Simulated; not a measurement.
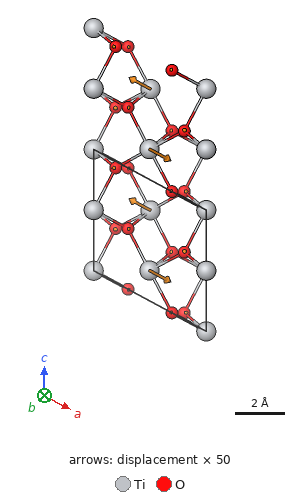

A relaxation of solid TiO$_{2}$ (set up in Imma). The starting structure is drawn; orange arrows show the displacements, magnified 50 times.

A ball-and-stick model of the cell of the calculation, repeated 1 × 1 × 2 with one cell outlined, seen along the b axis.

Case: the database's cell, atoms relaxed.

Method: DFT PBE, scalar-relativistic, plane waves, PAW. (plane-wave cutoff 420 eV; k-point mesh 6 × 6 × 6; occupations gaussian; smearing width 0.02 eV; no spin polarisation; atoms relaxed in a fixed cell; force threshold 0.01 eV/Å; at most 40 steps)

> Atoms of which element are displaced furthest, and by how much?

Titanium: up to 0.026 Å, against 0.004 Å for oxygen.

> What did the optimiser do to the structure, and how much energy did it gain?

After 3 geometry steps the energy has fallen by 0.1 meV per atom. The largest force component goes from 0.057 to 0.0019 eV/Å. The largest moves, 0.026 Å, are those of Ti atoms. Largest moves by element: Ti 0.026 Å, O 0.004 Å. The cell stays as it was. Near-neighbour distances that change, for instance: O–Ti 1.985 → 1.965 Å, O–Ti 1.942 → 1.958 Å. The space group, which depends on the tolerance, stays Imma (No. 74). The run took 97 s on 2 threads of AMD EPYC (Zen 3), with other jobs on the host, peak memory 0.62 GiB.
